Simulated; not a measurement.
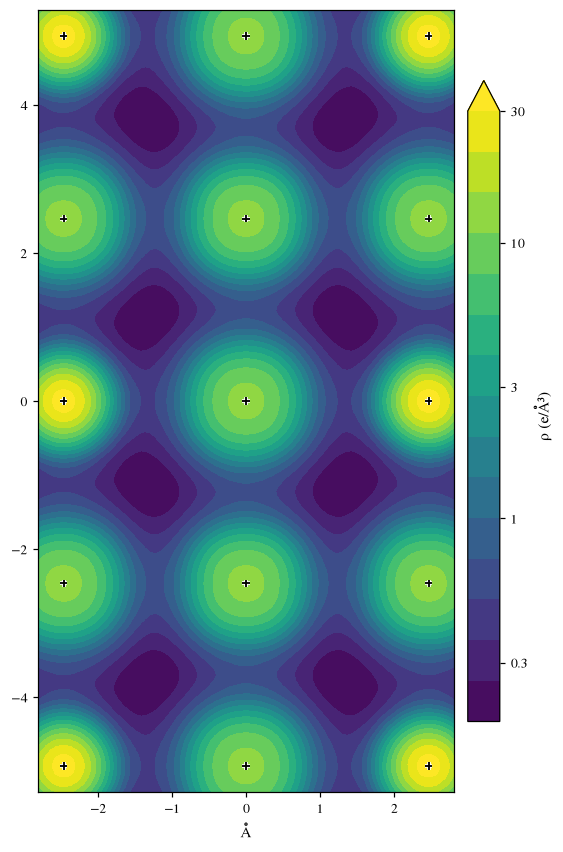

The valence charge density (pseudo) on a plane through atoms (crosses mark nuclei in the plane).

All numbers below come from DFT PBE, scalar-relativistic, plane waves, PAW.

Candidates:
A. TiO2, a = 5.41 Å, b = 5.41 Å, c = 5.47 Å, α = 90.00°, β = 118.77°, γ = 90.00°. Space group C2/c; a cell that goes back to a database of computed crystals (as listed there, or changed since), not necessarily the ambient phase; computed without spin polarisation.
B. FePt3, a = 4.93 Å, b = 4.93 Å, c = 4.93 Å, α = 90.00°, β = 90.00°, γ = 90.00°. Space group Im-3m; computed pressure about 36 GPa in this cell; spin-polarised.
C. AlP, a = 3.89 Å, b = 3.89 Å, c = 6.38 Å, α = 90.00°, β = 90.00°, γ = 120.00°. Space group P6₃mc; a cell that goes back to a database of computed crystals (as listed there, or changed since), not necessarily the ambient phase.

### Which candidate gave the map?

Candidate B: FePt3 on the (001) plane of the conventional cell, which holds Fe and Pt. Pt–Pt (2.46 Å): ρ at the midpoint is about 0.65 e/Å³. Fe–Pt (2.46 Å): ρ at the midpoint is about 0.51 e/Å³.

Wall time of the runs: PBE cell relaxation (4 atoms), 10 s on 2 threads; PBE single point (2 runs, 4 to 6 atoms), 14 to 44 s each on one thread. They ran on Arm Neoverse V1 or Arm Neoverse V2. This isn't a like-for-like benchmark. The hosts were shared, so the times are rough. The program was a development build.
